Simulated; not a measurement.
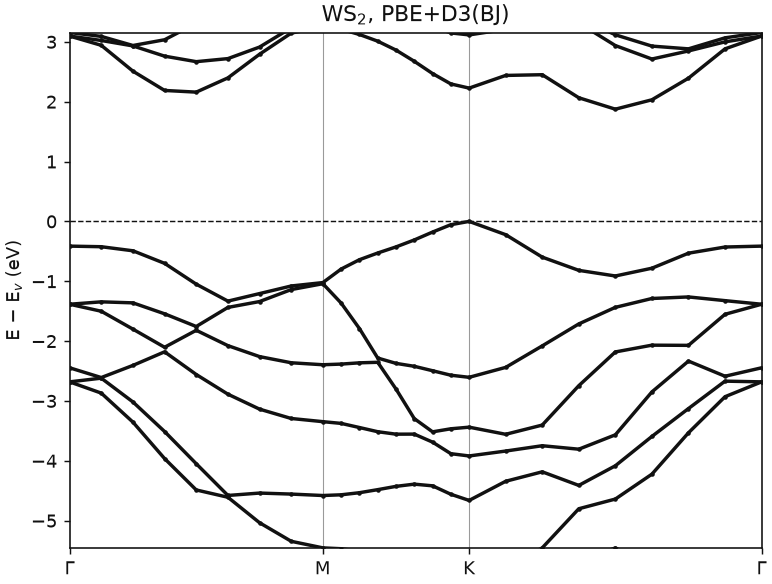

Band structure of WS₂ (slab), 3 atoms in the cell, biaxial strain −0.020, atoms relaxed. Method: DFT PBE+D3(BJ), scalar-relativistic, plane waves, PAW, no spin polarisation, 12×12×1 k mesh, Gaussian smearing of 0.02 eV. Energies are counted from the top of the valence band.

The bands leave a gap. The gap along this path is 1.88 eV and indirect, from the valence-band top at K to the conduction-band bottom between K and Γ; the smallest direct gap is 2.23 eV, at K. The top valence level at K is a single band, not degenerate (spin aside).

Spin-orbit coupling is left out, which matters for W.

The PBE+D3(BJ) relaxation behind this (3 atoms in its input) took 38 s of wall time on one thread of Arm Neoverse V2, with a peak memory of 0.44 GiB. The host was shared, and the program was a development build.
